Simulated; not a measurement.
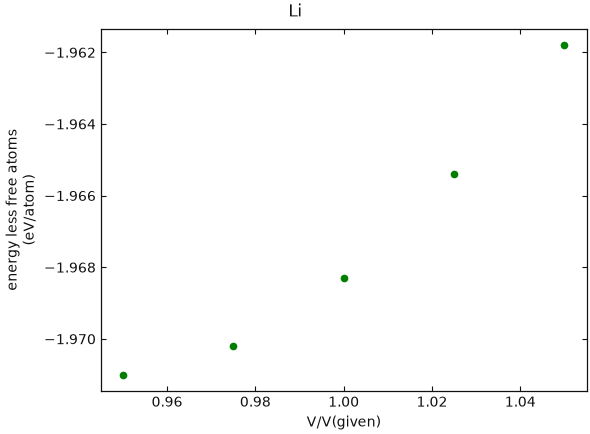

The picture above shows the energy less free atoms against V/V(given) for Li, space group Im-3m (No. 229).

Structure:
```
CELL_PARAMETERS angstrom
-1.75000 1.75000 1.75000
1.75000 -1.75000 1.75000
1.75000 1.75000 -1.75000
ATOMIC_POSITIONS crystal
Li 0.00000 0.00000 0.00000
```

Calculation: periodic Kohn-Sham DFT of a crystal at fixed atoms, scaled to the stated factor times the given cell; pressure positive in compression, energy less spherical unpolarised free atoms. Level: PBEsol.

- method: all-electron LAPW
- relativity: scalar
- k mesh: 15×15×15
- occupations: Fermi–Dirac
- smearing width: 0.08 eV
- basis error target: 0.25 (meV/atom)
- nucleus: Gaussian

V(given) is 21.44 Å³/atom.

From this curve and the settings, what does the calculation give for the pressure at the same points?

The pressure falls from −0.079 GPa at V/V(given) 0.950 to −1.212 GPa at 1.050.

```csv
V/V(given),pressure (GPa)
0.950,-0.079
0.975,-0.412
1.000,-0.709
1.025,-0.975
1.050,-1.212
```

Note: the volumes run don't bracket the minimum of the energy, so any equilibrium value is extrapolated.

Run times: 5 timed runs behind this took 1.4 to 2.3 s of wall time each (median 1.5 s), on one thread of Arm Neoverse V2. Launch command: `dft run input.yaml --threads 1 --pin off --max-ram 3072MiB --backend cpu --events-out ev --progress --plain --runs-dir out`. The hosts were shared, and the program was a development build.
